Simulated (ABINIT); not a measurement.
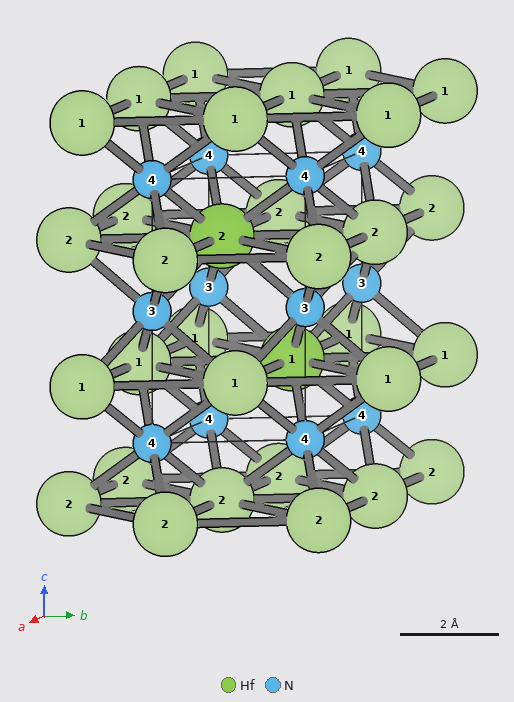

**Figure 1.** The structure (ball-and-stick view of the cell of the calculation, seen slightly off an axis; neighbours outside the cell are drawn fainter; atoms are numbered from 1 in the order of the input).

# Single-point calculation, with input and output: HfN

- system: HfN (4 atoms in the cell)
- method: Kohn-Sham DFT of a periodic cell, PW91, JTH PAW PBE v2.0, no spin polarisation (ABINIT 10.8.3)

The structure derives from a Materials Project entry.

Output
```
.Version 10.8.3 of ABINIT
 Symmetries : space group P6_3/m m c (#194); Bravais hP (primitive hexag.)
================================================================================
 Values of the parameters that define the memory need of the present run
     intxc =       0    ionmov =       0      iscf =      17    lmnmax =      18
     lnmax =       6     mgfft =      45  mpssoang =       3    mqgrid =    3097
     natom =       4  nloc_mem =       2    nspden =       1   nspinor =       1
    nsppol =       1      nsym =      24    n1xccc =       1    ntypat =       2
    occopt =       3   xclevel =       2
       mpw =        1608          nfft =       32805          nkpt =          30
 PAW method is used; the additional fine FFT grid is defined by:
   mgfftf=        64    nfftf =     82944
================================================================================
================================================================================

--------------------------------------------------------------------------------
------------- Echo of variables that govern the present computation ------------
--------------------------------------------------------------------------------
 -outvars: echo values of preprocessed input variables --------
            acell      6.0001608532E+00  6.0001608534E+00  1.0370909866E+01 Bohr
              amu      1.78490000E+02  1.40067400E+01
          chkprim           0
      chksymtnons           0
             ecut      2.20000000E+01 Hartree
              ixc     -109134
         kptrlatt        8    0    0      0    8    0      0    0    4
          kptrlen      4.14836395E+01
            natom           4
            nband          21
            ngfft          27      27      45
          ngfftdg          36      36      64
             nkpt          30
            nstep         100
             nsym          24
           ntypat           2
           occopt           3
        pawecutdg      4.40000000E+01 Hartree
         pawxcdev           0
           prtden           0
        prtebands           0
           prteig           0
            prtwf           0
            rprim      1.0000000000E+00  0.0000000000E+00  0.0000000000E+00
                      -5.0000000000E-01  8.6602540380E-01  0.0000000000E+00
                       0.0000000000E+00  0.0000000000E+00  1.0000000000E+00
          spgroup         194
           tolsym      1.00000000E-06
           tolvrs      1.00000000E-09
           tsmear      1.83747000E-03 Hartree
            typat      1  1  2  2
           useylm           1
           xangst     -3.3333314245E-11  1.8331727738E+00  1.3720122884E+00
                       1.5875741915E+00  9.1658638690E-01  4.1160368653E+00
                       1.1750409472E-16  0.0000000000E+00  2.7440245769E+00
                       1.1750409472E-16  0.0000000000E+00  1.5232396327E-16
            xcart     -6.2990834791E-11  3.4641944839E+00  2.5927274666E+00
                       3.0000804266E+00  1.7320972420E+00  7.7781823997E+00
                       2.2205055769E-16  0.0000000000E+00  5.1854549331E+00
                       2.2205055769E-16  0.0000000000E+00  2.8785057299E-16
             xred      3.3333333333E-01  6.6666666667E-01  2.5000000000E-01
                       6.6666666667E-01  3.3333333333E-01  7.5000000000E-01
                       3.7007434154E-17  0.0000000000E+00  5.0000000000E-01
                       3.7007434154E-17  0.0000000000E+00  2.7755575616E-17
            znucl       72.00000    7.00000

================================================================================

 chkinp: Checking input parameters for consistency.

================================================================================
== DATASET  1 ==================================================================

--- !DatasetInfo
iteration_state: {dtset: 1, }
dimensions: {natom: 4, nkpt: 30, mband: 21, nsppol: 1, nspinor: 1, nspden: 1, mpw: 1608, }
cutoff_energies: {ecut:  22.0, pawecutdg:  44.0, }
electrons: {nelect:   3.40000000E+01, charge:   0.00000000E+00, occopt:   3.00000000E+00, tsmear:   1.83747000E-03, }
meta: {optdriver: 0, ionmov: 0, optcell: 0, iscf: 17, paral_kgb: 0, }
...

 Real(R)+Recip(G) space primitive vectors, cartesian coordinates (Bohr,Bohr^-1):
 R(1)=  6.0001609  0.0000000  0.0000000  G(1)=  0.1666622  0.0962225  0.0000000
 R(2)= -3.0000804  5.1962917  0.0000000  G(2)=  0.0000000  0.1924449  0.0000000
 R(3)=  0.0000000  0.0000000 10.3709099  G(3)=  0.0000000  0.0000000  0.0964236
 Unit cell volume ucvol=  3.2335031E+02 bohr^3
 Angles (23,13,12)=  9.00000000E+01  9.00000000E+01  1.20000000E+02 degrees

 Coarse grid specifications (used for wave-functions):

 getcut: wavevector=  0.0000  0.0000  0.0000  ngfft=  27  27  45
         ecut(hartree)=     22.000   => boxcut(ratio)=   2.00937

 Fine grid specifications (used for densities):

 getcut: wavevector=  0.0000  0.0000  0.0000  ngfft=  36  36  64
         ecut(hartree)=     44.000   => boxcut(ratio)=   2.00932

--- Pseudopotential description ------------------------------------------------
- pspini: atom type   1  psp file is ./Hf.GGA_PBE-JTH.xml
 Pseudopotential format is: paw10
 basis_size (lnmax)=  6 (lmn_size= 18), orbitals=   0   0   1   1   2   2
 Spheres core radius: rc_sph= 2.41119446
 Shapefunction is SIN type: shapef(r)=[sin(pi*r/rshp)/(pi*r/rshp)]**2
 Radius for shape functions =  2.41119446
 Compensation charge density is not taken into account in XC energy/potential

- pspini: atom type   2  psp file is ./N.GGA_PBE-JTH.xml
 Pseudopotential format is: paw10
 basis_size (lnmax)=  4 (lmn_size=  8), orbitals=   0   0   1   1
 Spheres core radius: rc_sph= 1.20497474
 Shapefunction is SIN type: shapef(r)=[sin(pi*r/rshp)/(pi*r/rshp)]**2
 Radius for shape functions =  1.00243812
 Compensation charge density is not taken into account in XC energy/potential

   6.52269407E+03                                ecore*ucvol(ha*bohr**3)
--------------------------------------------------------------------------------

================================================================================

--- !BeginCycle
iteration_state: {dtset: 1, }
solver: {iscf: 17, nstep: 100, nline: 4, wfoptalg: 10, }
tolerances: {tolvrs: 1.00E-09, }
...

     iter   Etot(hartree)      deltaE(h)  residm     nres2
 ETOT  1  -118.57786973479    -1.186E+02 2.556E+00 1.880E+00
 ETOT  2  -120.64629768908    -2.068E+00 4.727E-02 3.255E+01
 ETOT  3  -120.64050327364     5.794E-03 2.618E-02 3.077E+01
 ETOT  4  -120.53644344776     1.041E-01 1.695E-02 2.211E+00
 ETOT  5  -120.56290461653    -2.646E-02 4.748E-03 6.809E+00
 ETOT  6  -120.54199298088     2.091E-02 3.889E-03 3.763E-01
 ETOT  7  -120.54327684165    -1.284E-03 2.649E-03 1.375E-01
 ETOT  8  -120.54300203950     2.748E-04 1.112E-03 6.245E-04
 ETOT  9  -120.54302256735    -2.053E-05 1.516E-03 4.553E-04
 ETOT 10  -120.54302228756     2.798E-07 1.846E-03 2.189E-04
 ETOT 11  -120.54302210352     1.840E-07 3.185E-03 5.464E-05
 ETOT 12  -120.54302199926     1.043E-07 2.679E-03 2.447E-06
 ETOT 13  -120.54302200304    -3.783E-09 2.846E-03 9.744E-08
 ETOT 14  -120.54302200307    -2.231E-11 1.703E-03 9.069E-08
 ETOT 15  -120.54302200295     1.213E-10 1.326E-03 1.160E-08
 ETOT 16  -120.54302200295    -2.558E-12 6.747E-04 1.832E-10

 At SCF step   16       nres2   =  1.83E-10 < tolvrs=  1.00E-09 =>converged.

 Cartesian components of stress tensor (hartree/bohr^3)
  sigma(1 1)=  2.61871758E-04  sigma(3 2)=  0.00000000E+00
  sigma(2 2)=  2.61871751E-04  sigma(3 1)=  0.00000000E+00
  sigma(3 3)=  2.56998868E-04  sigma(2 1)=  1.13914588E-12

--- !ResultsGS
iteration_state: {dtset: 1, }
comment   : Summary of ground state results
lattice_vectors:
- [  6.0001609,   0.0000000,   0.0000000, ]
- [ -3.0000804,   5.1962917,   0.0000000, ]
- [  0.0000000,   0.0000000,  10.3709099, ]
lattice_lengths: [   6.00016,    6.00016,   10.37091, ]
lattice_angles: [ 90.000,  90.000, 120.000, ] # degrees, (23, 13, 12)
lattice_volume:   3.2335031E+02
convergence: {deltae: -2.558E-12, res2:  1.832E-10, residm:  6.747E-04, diffor: null, }
etotal    :  -1.20543022E+02
entropy   :   0.00000000E+00
fermie    :   6.14143754E-02
cartesian_stress_tensor: # hartree/bohr^3
- [  2.61871758E-04,   1.13914588E-12,   0.00000000E+00, ]
- [  1.13914588E-12,   2.61871751E-04,   0.00000000E+00, ]
- [  0.00000000E+00,   0.00000000E+00,   2.56998868E-04, ]
pressure_GPa:  -7.6567E+00
xred      :
- [  3.3333E-01,   6.6667E-01,   2.5000E-01, Hf]
- [  6.6667E-01,   3.3333E-01,   7.5000E-01, Hf]
- [  3.7007E-17,   0.0000E+00,   5.0000E-01,  N]
- [  3.7007E-17,   0.0000E+00,   2.7756E-17,  N]
cartesian_forces: # hartree/bohr
- [  4.48762173E-29,   4.40458034E-28,  -0.00000000E+00, ]
- [ -1.34628652E-28,  -4.92276627E-28,  -0.00000000E+00, ]
- [  4.48762173E-29,   2.59092961E-29,  -0.00000000E+00, ]
- [  4.48762173E-29,   2.59092961E-29,  -0.00000000E+00, ]
force_length_stats: {min:   5.18185923E-29, max:   5.10353947E-28, mean:   2.64182344E-28, }
...

 Integrated electronic density in atomic spheres:
 ------------------------------------------------
 Atom  Sphere_radius  Integrated_density
    1        2.41119          9.59629105
    2        2.41119          9.59629105
    3        1.20497          2.56956505
    4        1.20497          2.56956505

================================================================================

 ----iterations are completed or convergence reached----

 Mean square residual over all n,k,spin=   26.385E-07; max=  67.474E-05
 reduced coordinates (array xred) for    4 atoms
       0.333333333333      0.666666666667      0.250000000000
       0.666666666667      0.333333333333      0.750000000000
       0.000000000000      0.000000000000      0.500000000000
       0.000000000000      0.000000000000      0.000000000000
 rms dE/dt=  9.3276E-28; max dE/dt=  2.1541E-27; dE/dt below (all hartree)
    1       0.000000000000     -0.000000000000      0.000000000000
    2       0.000000000000      0.000000000000      0.000000000000
    3       0.000000000000      0.000000000000      0.000000000000
    4       0.000000000000      0.000000000000      0.000000000000

 cartesian coordinates (angstrom) at end:
    1     -0.00000000003333     1.83317277379046     1.37201228845000
    2      1.58757419153333     0.91658638689523     4.11603686535000
    3      0.00000000000000     0.00000000000000     2.74402457690000
    4      0.00000000000000     0.00000000000000     0.00000000000000

 cartesian forces (hartree/bohr) at end:
    1      0.00000000000000     0.00000000000000    -0.00000000000000
    2     -0.00000000000000    -0.00000000000000    -0.00000000000000
    3      0.00000000000000     0.00000000000000    -0.00000000000000
    4      0.00000000000000     0.00000000000000    -0.00000000000000
 frms,max,avg= 1.9618202E-28 4.9227663E-28   0.000E+00  0.000E+00  0.000E+00 h/b

 cartesian forces (eV/Angstrom) at end:
    1      0.00000000000000     0.00000000000000    -0.00000000000000
    2     -0.00000000000000    -0.00000000000000    -0.00000000000000
    3      0.00000000000000     0.00000000000000    -0.00000000000000
    4      0.00000000000000     0.00000000000000    -0.00000000000000
 frms,max,avg= 1.0088085E-26 2.5313882E-26   0.000E+00  0.000E+00  0.000E+00 e/A
 length scales=  6.000160853178  6.000160853367 10.370909866202 bohr
              =  3.175148383100  3.175148383200  5.488049153800 angstroms
 Fermi (or HOMO) energy (hartree) =   0.06141   Average Vxc (hartree)=  -0.46570
 Eigenvalues (hartree) for nkpt=  30  k points:
 kpt#   1, nband= 21, wtk=  0.00391, kpt=  0.0000  0.0000  0.0000 (reduced coord)
  -2.23217   -2.23074   -1.10046   -1.07349   -1.06978   -1.06978   -1.06781   -1.06781
  -0.55294   -0.45466   -0.24041   -0.10175   -0.10175   -0.06131   -0.06131    0.00301
   0.04658    0.09332    0.09332    0.09779    0.13427
      occupation numbers for kpt#   1
   2.00000    2.00000    2.00000    2.00000    2.00000    2.00000    2.00000    2.00000
   2.00000    2.00000    2.00000    2.00000    2.00000    2.00000    2.00000    2.00000
   1.99938    0.00000    0.00000    0.00000    0.00000
 prteigrs : prtvol=0 or 1, do not print more k-points.

--- !EnergyTerms
iteration_state     : {dtset: 1, }
comment             : Components of total free energy in Hartree
kinetic             :  2.26173901125376E+01
hartree             :  1.26888539559500E+01
xc                  : -2.36887325953488E+01
Ewald energy        : -1.04615463539246E+02
psp_core            :  2.01722216581378E+01
local_psp           : -1.00484702895144E+01
PAW spherical_terms : -3.76681718212226E+01
internal            : -1.20542372518706E+02
'-kT*entropy'       : -6.51310144731630E-04
total_energy        : -1.20543023828851E+02
total_energy_eV     : -3.28014278066535E+03
...

--- !EnergyTermsDC
iteration_state     : {dtset: 1, }
comment             : '"Double-counting" decomposition of free energy'
band_energy         : -2.52545141891204E+01
Ewald energy        : -1.04615463539246E+02
psp_core            :  2.01722216581378E+01
xc_dc               : -2.19451500614630E+01
PAW spherical_terms :  1.11005354388876E+01
internal            : -1.20542370692804E+02
'-kT*entropy'       : -6.51310144731630E-04
total_energy_dc     : -1.20543022002948E+02
total_energy_dc_eV  : -3.28014273098002E+03
...

--- !EnergyTermsWithPAWCore
iteration_state     : {dtset: 1, }
comment             : 'Components of total free energy, including PAW core contributions'
Total energy        : -3.02699297014582E+04
Total energy DC     : -3.02699296996323E+04
Total energy (eV)   : -8.23686748745072E+05
Total energy DC (eV): -8.23686748695387E+05
...

 Cartesian components of stress tensor (hartree/bohr^3)
  sigma(1 1)=  2.61871758E-04  sigma(3 2)=  0.00000000E+00
  sigma(2 2)=  2.61871751E-04  sigma(3 1)=  0.00000000E+00
  sigma(3 3)=  2.56998868E-04  sigma(2 1)=  1.13914588E-12

-Cartesian components of stress tensor (GPa)         [Pressure= -7.6567E+00 GPa]
- sigma(1 1)=  7.70453311E+00  sigma(3 2)=  0.00000000E+00
- sigma(2 2)=  7.70453292E+00  sigma(3 1)=  0.00000000E+00
- sigma(3 3)=  7.56116776E+00  sigma(2 1)=  3.35148288E-08

== END DATASET(S) ==============================================================
================================================================================

 -outvars: echo values of variables after computation  --------
            acell      6.0001608532E+00  6.0001608534E+00  1.0370909866E+01 Bohr
           etotal     -1.2054302200E+02
            fcart      4.4876217306E-29  4.4045803439E-28 -0.0000000000E+00
                      -1.3462865192E-28 -4.9227662667E-28 -0.0000000000E+00
                       4.4876217306E-29  2.5909296141E-29 -0.0000000000E+00
                       4.4876217306E-29  2.5909296141E-29 -0.0000000000E+00
            rprim      1.0000000000E+00  0.0000000000E+00  0.0000000000E+00
                      -5.0000000000E-01  8.6602540380E-01  0.0000000000E+00
                       0.0000000000E+00  0.0000000000E+00  1.0000000000E+00
           strten      2.6187175756E-04  2.6187175136E-04  2.5699886836E-04
                       0.0000000000E+00  0.0000000000E+00  1.1391458775E-12
           xangst     -3.3333314245E-11  1.8331727738E+00  1.3720122884E+00
                       1.5875741915E+00  9.1658638690E-01  4.1160368653E+00
                       1.1750409472E-16  0.0000000000E+00  2.7440245769E+00
                       1.1750409472E-16  0.0000000000E+00  1.5232396327E-16
             xred      3.3333333333E-01  6.6666666667E-01  2.5000000000E-01
                       6.6666666667E-01  3.3333333333E-01  7.5000000000E-01
                       3.7007434154E-17  0.0000000000E+00  5.0000000000E-01
                       3.7007434154E-17  0.0000000000E+00  2.7755575616E-17
 Calculation completed.
```

The run was set up as follows.

The input
```
pp_dirpath "./"
pseudos "Hf.GGA_PBE-JTH.xml, N.GGA_PBE-JTH.xml"

acell 3.1751483831 3.1751483832 5.4880491538 Angstrom
rprim
     1.0000000000     0.0000000000     0.0000000000
    -0.5000000000     0.8660254038     0.0000000000
     0.0000000000     0.0000000000     1.0000000000
ntypat 2
znucl 72 7
natom 4
typat 1 1 2 2
xred
     0.3333333333     0.6666666667     0.2500000000
     0.6666666667     0.3333333333     0.7500000000
     0.0000000000     0.0000000000     0.5000000000
     0.0000000000     0.0000000000     0.0000000000
chkprim 0
chksymtnons 0
tolsym 1.0e-6

ecut 598.650497 eV
pawecutdg 44.0
pawxcdev 0

kptopt 1
ngkpt 8 8 4
nshiftk 1
shiftk 0.0 0.0 0.0

ixc -109134

nband 21
occopt 3
tsmear 0.00183747

nstep 100
tolvrs 1.0e-9

iomode 3
prtwf 0
prtden 0
prteig 0
prtebands 0
```

Launched with:
```bash
abinit run.abi > log 2>&1
```

Results in brief

| quantity | value |
| --- | --- |
| outcome | converged |
| space group (tolerance 0.01 Å) | P6₃/mmc (194) |
| electrons treated | 34 |
| free energy | −3280.1427 eV |
| Fermi energy | 1.671 eV |
| gap on the k-point mesh | none (metallic) |
| pressure | −7.66 GPa |
| largest force (length of the vector) | under 0.001 eV/Å |
| hardware | 1 thread of Arm Neoverse V2, 24 GiB of memory available, shared host |
| wall time | 49 s |
| peak memory | 0.15 GiB |

Notes

Points of doubt noted for this run: cutoff too low for stress. Spin–orbit coupling is left out, which matters for Hf. The cell is under a tension of 7.7 GPa at this level, so it is not at its equilibrium volume.
